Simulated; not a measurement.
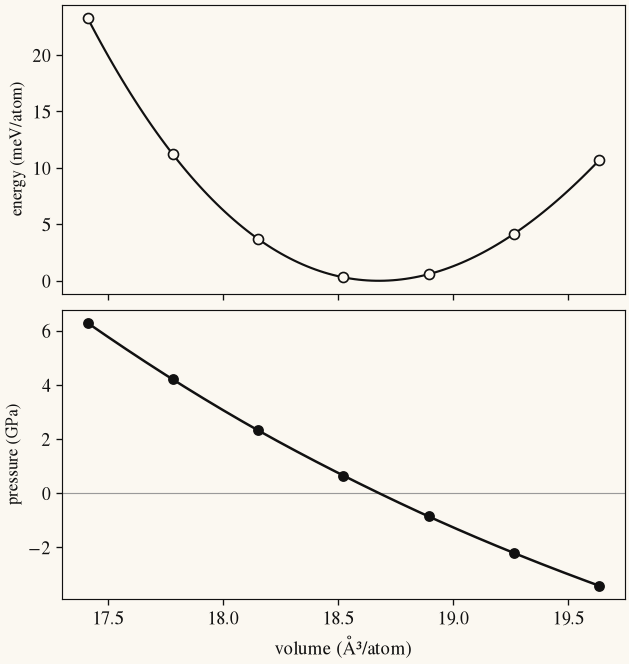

Figure. Energy and pressure against volume for Ge, space group I4_1/amd (No. 141).

A third-order Birch–Murnaghan fit gives V0 = 18.68 Å³/atom, B0 = 76.5 GPa and B′ = 4.5. The energy is 23.29 meV/atom at volume 17.41 Å³/atom and 10.68 meV/atom at 19.64 Å³/atom; the lowest computed point is at volume 18.52 Å³/atom (0.31 meV/atom), and no other minimum shows. The pressure falls from 6.29 GPa at volume 17.41 Å³/atom to −3.42 GPa at 19.64 Å³/atom, and changes sign near 18.68 Å³/atom.

Computed with an electronic-structure code: plane-wave DFT, no spin polarisation; energies at scaled volumes of the given cell, shape and fractions fixed, counted from the fit's minimum, third-order Birch-Murnaghan fit. Level: r2SCAN.

- k mesh: 11×11×11
- occupations: Fermi–Dirac
- smearing width: 0.05 eV
- potentials: built-in PAW
- wave cutoff: 500 eV
- density cutoff: 2000 eV

Cell as given: a = 3.900 Å, b = 3.900 Å, c = 3.900 Å, α = 97.38°, β = 97.38°, γ = 138.01°; 2 atoms.

Keep in mind: shape and atomic fractions are frozen while scaling, which makes layered, chain and framework solids too stiff.

The r2SCAN equation of state behind this (2 atoms in its input) took 74 s of wall time on 2 threads of AMD EPYC (Zen 3). The host was shared, and the program was a development build.
